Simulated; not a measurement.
## Geometry relaxation of MoP (part 2 of 2)

Continued. System: MoP (2 atoms in the cell). Method: DFT, r2SCAN, PAW with the program's default frozen-core files, scalar-relativistic, no spin polarisation; cutoff 500 eV, 13×13×11 k-mesh, Fermi–Dirac smearing of 0.05 eV. The structure derives from an entry of the Crystallography Open Database. Its volume is 0.65 times that of the source entry. It belongs to a series of runs on one base structure; here: shape and atoms relaxed at 0.65 of the volume.

Geometry of the input (Å; fractional positions):
```
2.7919  0.0000  0.0000
-1.3959  2.4178  0.0000
0.0000  0.0000  2.7642
Mo 0.0000  0.0000  0.0000
P  0.3333  0.6667  0.5000
```

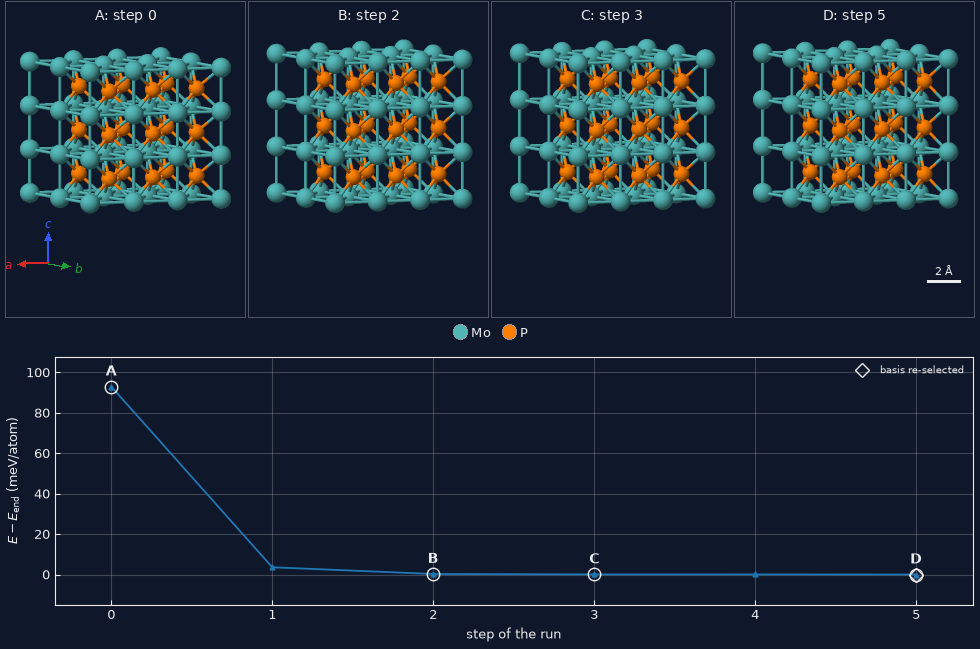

**Figure 1.** Frames of the relaxation (ball-and-stick view of the cell of the calculation, repeated 3 × 2 × 3, seen at an oblique angle) above the curves, on which the letters mark them (the first geometry is step 0 here and step 1 in the log).

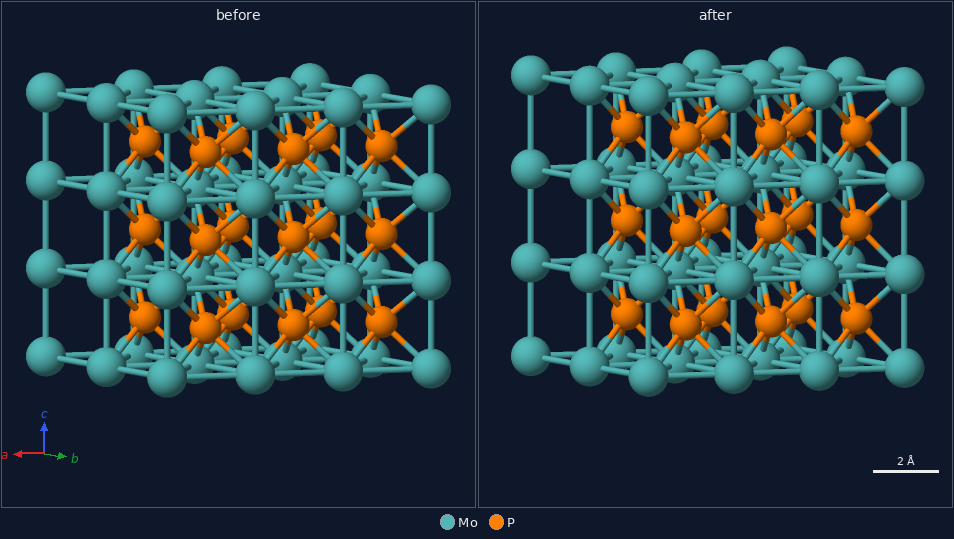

**Figure 2.** Before (left) and after (right) the relaxation, at one scale (ball-and-stick view of the cell of the calculation, repeated 3 × 2 × 3, seen at an oblique angle). No atom moves by more than 0.005 Å relative to the cell. The drawn cell changes at constant volume: a = b 2.792 → 2.707 Å (−3.0 %), c 2.764 → 2.940 Å (+6.3 %). Among the contacts that change: Mo1–Mo1 2.764 → 2.940 Å, Mo1–P2 2.123 → 2.146 Å. Among the angles that change: Mo1–P2–Mo1 81.2° → 86.5°, Mo1–P2–Mo1 82.2° → 78.2°. The space group stays P-6m2 (No. 187). Over 4 geometry steps the energy falls by 93.0 meV per atom. All forces vanish by symmetry, so only the cell relaxes. Pressure: 251.98 GPa at the start and 241.68 GPa at the end. A last SCF at the same geometry on a re-selected plane-wave basis shifts the energy by next to nothing (0.0 meV per atom). (Atoms are counted from 1 in the order of the input.)

```
basis re-selected at this cell: Δ(F+E_penalty+E_count) = -8.132e-5 eV, ΔP = -0.003 GPa vs the last step (what re-selecting the basis moved, of the pressure what is left beyond the Pulay correction that the steps carried, after the strain that the cell walked since its last selection, with what the two solves' SCF thresholds leave and, on support functions, any second-order correction that the steps lacked; it is no measure of the basis error at this ecutwfc). The dense FFT grid was sized anew with the basis: this SCF ran on 20×20×24 points, the steps before it on 24×24×24, so part of this shift can come from that change (see relax.cell in the input reference). This SCF's stress stands 2.31e-2 GPa from its target on what of the cell is left free (relax.cell.stress_tol is 2.90e-1 GPa) and its largest allowed force component is 6.94e-17 eV/Å (relax.f_tol is 1.00e-2 eV/Å): within both
SCF converged after 5 iterations
Free energy (F): -5722.865837 eV
Harris-Foulkes:  -5722.865837 eV  (|F-HF|=1.18e-10)
Internal energy: -5722.862372 eV  (E = F + TS)
E sigma→0 (E₀):  -5722.864104 eV
Entropy (-TS):   -0.003465 eV (-1.732 meV/atom)
Fermi energy:    28.282232 eV
--- Per-component energies (eV) ---
  E_band       = 108.195628
  E_kinetic    = 560.059701
  E_local      = -703.048575  (includes V_loc(G=0)·N_el)
  E_nonlocal   = 183.671029
  E_hartree    = 274.758302
  E_xc         = -252.379180
  E_vxc        = -344.886482  (∫ρ·V_xc dr)
  E_paw        = -3798.018110  (= ΣΔE_a)
  E_vpaw       = -158.659849  (= ΣTr[D̂ρ^β])
  E_aug_tail   = 0.000004  (compensation charges beyond the density's cutoff)
  E_vtau       = 21.543111  (kinetic-family band-sum trace: ∫τ·v_τ [+ j·A + Jᵃ·Aᵃ] dr)
  E_ewald      = -1987.593496
  E_core_change = -0.312046  (= ΣΔE_core)
  E_smearing   = -0.003465  (= −TS)
  E_closure    = 0.000000  (closes the sum)
  Σ components = -5722.865837   (vs F -5722.865837, Δ=0.00e0)
--- Forces (eV/Å), atoms counted from 1 ---
  atom   1  Mo     0.00000000    -0.00000000     0.00000000
  atom   2  P      0.00000000     0.00000000    -0.00000000
  max |Σ_I F_I| component: 2.31e-16 eV/Å
--- Stress (GPa, compression-positive) ---
      241.664686       0.000000       0.000000
        0.000000     241.664686      -0.000000
        0.000000      -0.000000     241.699292
  P = ⅓ Tr σ = 241.6762 GPa (2416.762 kbar)
--- Band table (eV; the first three rows and the last of 126) ---
  k-point 0: bands = ["-35.0733", "-8.8801", "-7.7301", "-7.7301", "10.0686", "20.2693", "23.4545", "23.4545", "26.9969", "28.4832", "28.4832", "34.8854", "34.8854", "34.9147"]
  k-point 1: bands = ["-35.0666", "-8.9705", "-7.7241", "-7.7241", "10.3250", "20.2488", "23.5344", "23.5344", "26.8755", "27.9815", "27.9815", "35.0517", "35.5296", "35.5296"]
  k-point 2: bands = ["-35.0484", "-9.2065", "-7.7081", "-7.7081", "11.0455", "20.0758", "23.7615", "23.7615", "26.7399", "26.9610", "26.9610", "35.4237", "35.7652", "35.7652"]
  k-point 125: bands = ["-34.6292", "-9.2671", "-9.1847", "-8.8432", "14.3460", "16.9384", "20.9631", "23.9530", "25.5066", "30.6351", "34.7616", "34.9581", "35.4548", "36.6724"]
--- Relaxed structure (5 steps of the walk, 5 accepted, 1 SCFs on fresh bases) ---
  F+E_penalty+E_count = -5722.86583662 eV   max|allowed force component| = 6.939e-17 eV/Å   (the final SCF, on the basis selected at the relaxed cell)
  cell:  # Å, volume = 18.6591 Å³
    - [2.7072610099972283, 2.7992513678792642e-11, 0.0]
    - [-1.3536305050228563, 2.3445568093187203, 0.0]
    - [0.0, 0.0, 2.9396830932175604]
  atoms:
    - { symbol: Mo, position: [3.0814879110195774e-33, -3.700743415524894e-17, 0.0] }
    - { symbol: P, position: [0.3333333333333333, 0.6666666666666666, 0.5000000000000001] }
```

File rho_z.tsv
```
# z_ang	rho[e/angstrom^3]
# format = dft-planar-average/11
# lattice	2.707261010	0.000000000	0.000000000
# lattice	-1.353630505	2.344556809	0.000000000
# lattice	0.000000000	0.000000000	2.939683093
# sites	2
# site	42	0.000000000	-0.000000000	0.000000000
# site	15	-0.000000000	1.563037873	1.469841547
0.000000	1.820750e0
0.122487	1.789098e0
0.244974	1.683449e0
0.367460	1.494015e0
0.489947	1.247072e0
0.612434	1.002886e0
0.734921	8.157741e-1
0.857408	7.009416e-1
0.979894	6.359213e-1
1.102381	5.909074e-1
1.224868	5.552808e-1
1.347355	5.317610e-1
1.469842	5.234729e-1
1.592328	5.317610e-1
1.714815	5.552808e-1
1.837302	5.909074e-1
1.959789	6.359213e-1
2.082276	7.009416e-1
2.204762	8.157741e-1
2.327249	1.002886e0
2.449736	1.247072e0
2.572223	1.494015e0
2.694710	1.683449e0
2.817196	1.789098e0
```

Trajectory as extended XYZ (Å, eV, eV/Å), 6 frames, from step=1 to step=6
```
2
Lattice="2.7919 0.0000 0.0000 -1.3959 2.4178 0.0000 0.0000 0.0000 2.7642" Properties=species:S:1:pos:R:3:forces:R:3 step=1 energy=-5722.67985 pressure_GPa=251.98
Mo    0.0000    0.0000    0.0000    0.0000   0.0000   0.0000
P     0.0000    1.6119    1.3821    0.0000   0.0000   0.0000
2
Lattice="2.7255 0.0000 0.0000 -1.3627 2.3603 0.0000 0.0000 0.0000 2.9005" Properties=species:S:1:pos:R:3:forces:R:3 step=2 energy=-5722.85865 pressure_GPa=243.72
Mo    0.0000    0.0000    0.0000    0.0000   0.0000   0.0000
P     0.0000    1.5736    1.4503    0.0000   0.0000   0.0000
2
Lattice="2.7121 0.0000 0.0000 -1.3560 2.3487 0.0000 0.0000 0.0000 2.9292" Properties=species:S:1:pos:R:3:forces:R:3 step=3 energy=-5722.86533 pressure_GPa=242.21
Mo    0.0000    0.0000    0.0000    0.0000   0.0000   0.0000
P     0.0000    1.5658    1.4646    0.0000   0.0000   0.0000
2
Lattice="2.7084 0.0000 0.0000 -1.3542 2.3456 0.0000 0.0000 0.0000 2.9372" Properties=species:S:1:pos:R:3:forces:R:3 step=4 energy=-5722.86573 pressure_GPa=241.81
Mo    0.0000    0.0000    0.0000    0.0000   0.0000   0.0000
P     0.0000    1.5637    1.4686    0.0000   0.0000   0.0000
2
Lattice="2.7073 0.0000 0.0000 -1.3536 2.3446 0.0000 0.0000 0.0000 2.9397" Properties=species:S:1:pos:R:3:forces:R:3 step=5 energy=-5722.86575 pressure_GPa=241.68
Mo    0.0000    0.0000    0.0000    0.0000   0.0000   0.0000
P     0.0000    1.5630    1.4698    0.0000   0.0000   0.0000
2
Lattice="2.7073 0.0000 0.0000 -1.3536 2.3446 0.0000 0.0000 0.0000 2.9397" Properties=species:S:1:pos:R:3:forces:R:3 step=6 energy=-5722.86584 pressure_GPa=241.68
Mo    0.0000    0.0000    0.0000    0.0000   0.0000   0.0000
P     0.0000    1.5630    1.4698    0.0000   0.0000   0.0000
```

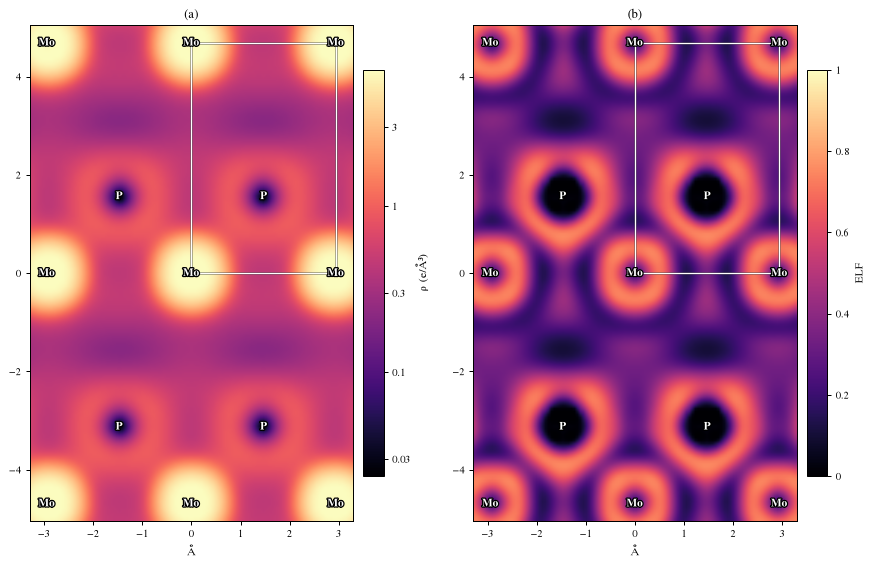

**Figure 3.** (a) valence charge density (pseudo); (b) electron localisation function on the (110) plane of the conventional cell. Atoms in the plane: Mo and P. Mo–P (2.15 Å): ρ at the midpoint is about 0.94 e/Å³; the ELF is about 0.45 at the midpoint. Away from the nuclei the density in this plane falls to 0.22 e/Å³ at its lowest. The strong features right at Mo lie inside the PAW spheres (semicore, d or f shells) and say nothing about bonding. The fields are those of the smooth PAW valence density.

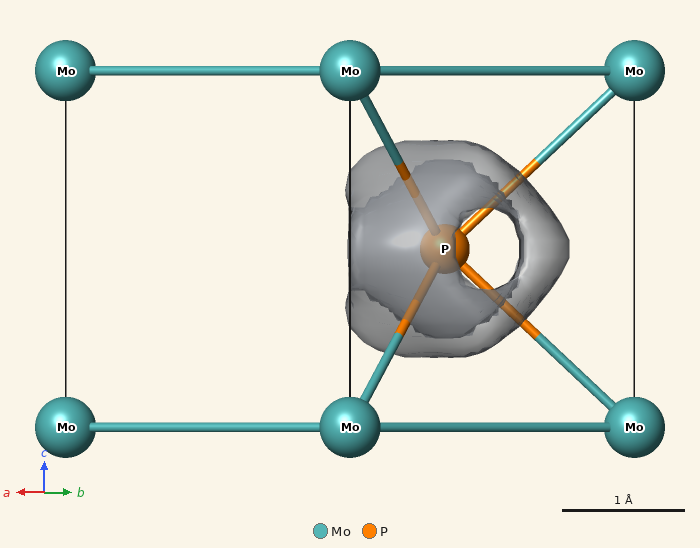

**Figure 4.** Isosurface of the electron localisation function at 0.65 (grey), seen along [110]. Core shells and regions of very low density are left out. Sticks mark near contacts. The outline is the cell set on symmetry axes. Profiles from the grid: Mo–P (2.15 Å): the ELF is about 0.45 at the midpoint. Mo–Mo (2.71 Å): the ELF is about 0.30 at the midpoint; no shared electron pair.

Results in brief

| quantity | value |
| --- | --- |
| outcome | converged |
| space group (tolerance 0.01 Å) | P-6m2 (187) |
| electrons treated | 19 |
| free energy | −5722.8658 eV |
| Fermi energy | 28.282 eV |
| pressure | 241.68 GPa |
| final volume | 18.66 Å³ |
| largest force (length of the vector) at the end | under 0.001 eV/Å |
| final cell | a = 2.707 Å, b = 2.707 Å, c = 2.940 Å, α = 90.00°, β = 90.00°, γ = 120.00° |
| hardware | 1 thread of AMD EPYC (Zen 3), 16 GiB of memory available, shared host |
| wall time | 35 s |
| peak memory | 0.49 GiB |

The cell is under a pressure of 242 GPa at this level, so it is not at its volume of zero pressure.
